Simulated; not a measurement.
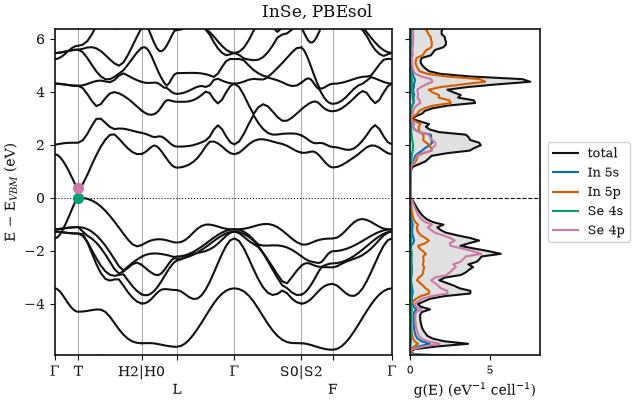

Band structure and density of states of InSe, space group R3m (No. 160), 4 atoms in the cell, InSe type. Method: DFT PBEsol, scalar-relativistic, plane waves, PAW, no spin polarisation, 10×10×10 k mesh, Gaussian smearing of 0.05 eV. Energies are counted from the top of the valence band. The partial curves are projected on Löwdin-orthogonalised atomic shells.

The material is gapped. The gap along this path is 0.36 eV and direct: both edges lie at T. The top valence level at T is a single band, not degenerate (spin aside). The top valence band spans 1.8 eV and the lowest conduction band 2.0 eV. The direct gaps are 2.68 eV at F, 0.36 eV at T and 2.83 eV at L.

Time and hardware: the PBEsol single point behind this (4 atoms in its input) took 1.9 min of wall time on 4 threads (processor not recorded). The program was a development build.
